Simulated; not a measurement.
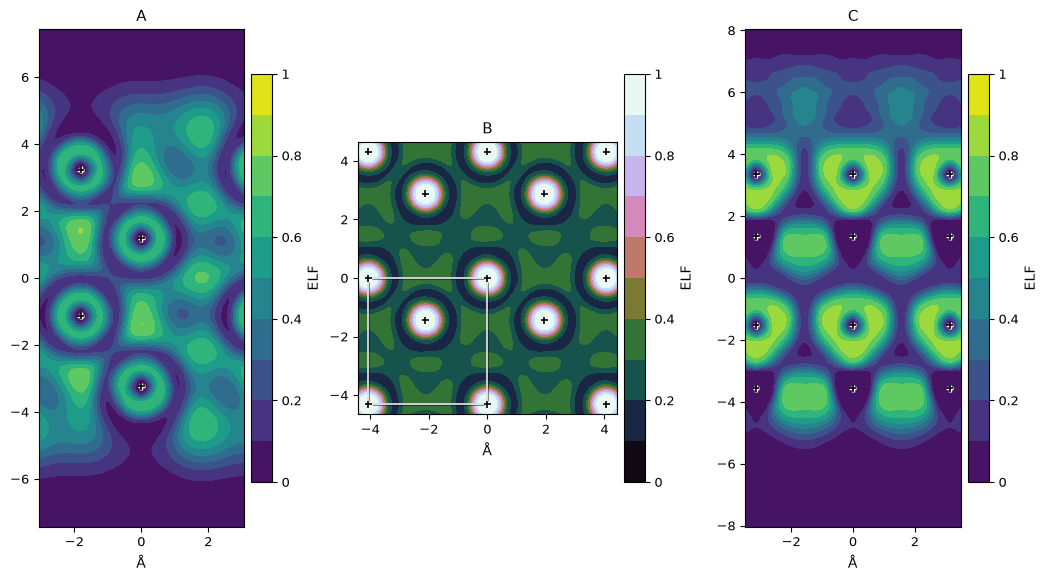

The electron localisation function of 3 systems, each on a plane through atoms (crosses mark nuclei in the plane).

Theory: DFT PBE, scalar-relativistic, plane waves, PAW.

System 1: Ti (slab), the (110) plane of the calculation cell, a cut from vacuum to vacuum. Not relaxed (largest force 0.4 eV/Å); computed without spin polarisation.

```yaml
crystal:
  lattice:
    - [3.13024, 0.00000, 0.00000]
    - [-1.56512, 2.71087, 0.00000]
    - [0.00000, 0.00000, 32.60797]
  atoms:
    - { symbol: Ti, position: [0.33333, 0.66667, 0.57154] }
    - { symbol: Ti, position: [0.00000, 0.00000, 0.63596] }
    - { symbol: Ti, position: [0.33333, 0.66667, 0.70690] }
    - { symbol: Ti, position: [0.00000, 0.00000, 0.76979] }
```

System 2: AlN (slab), the (100) plane of the calculation cell, a cut from vacuum to vacuum. Not relaxed (largest force 0.8 eV/Å).

```
CELL_PARAMETERS angstrom
3.13024 0.00000 0.00000
-1.56512 2.71087 0.00000
0.00000 0.00000 32.15797
ATOMIC_POSITIONS crystal
N 0.38868 0.61132 0.24643
Al 0.72196 0.27804 0.25526
N 0.72204 0.27796 0.31851
Al 0.38862 0.61138 0.33110
N 0.38846 0.61154 0.39360
Al 0.72171 0.27829 0.40765
N 0.72153 0.27847 0.46998
Al 0.38822 0.61178 0.48520
```

System 3: Co, the (110) plane of the conventional cell. Space group P-3m1; a cell that goes back to a database of computed crystals (as listed there, or changed since), not necessarily the ambient phase; not relaxed (largest force 0.5 eV/Å); spin-polarised.

```
Co
1.0
     2.48736    0.00000    0.00000
    -1.24368    2.15412    0.00000
     0.00000    0.00000    4.06329
Co
2
Direct
  0.66667 0.33333 0.25986
  0.33333 0.66667 0.74014
```

Which map belongs to which system?

Panel A is system 1, Ti: the plane holds Ti. Ti–Ti (2.73 Å): the ELF is about 0.20 at the midpoint (no shared electron pair shows on this line). Panel B is system 3, Co: the plane holds Co. Co–Co (2.42 Å): the ELF is about 0.25 at the midpoint (no localised pair shows between them). Panel C is system 2, AlN: the plane holds Al and N. Al–N (2.00 Å): the ELF peaks at about 0.85 in the valence shell of N, 0.8 Å from its nucleus, and is about 0.85 at the midpoint.

Cost: 3 timed runs behind this (PBE single point; inputs of 2 to 8 atoms) took 3.3 to 55 s of wall time each, on 1 to 4 threads of Intel Xeon Platinum 8488C (Sapphire Rapids). Launch command of the longest: `dft run input.yaml --threads 1 --pin off --max-ram 2560MiB --backend cpu --events-out ev --progress --plain --runs-dir out`. The hosts were shared with other jobs. The program was a development build.
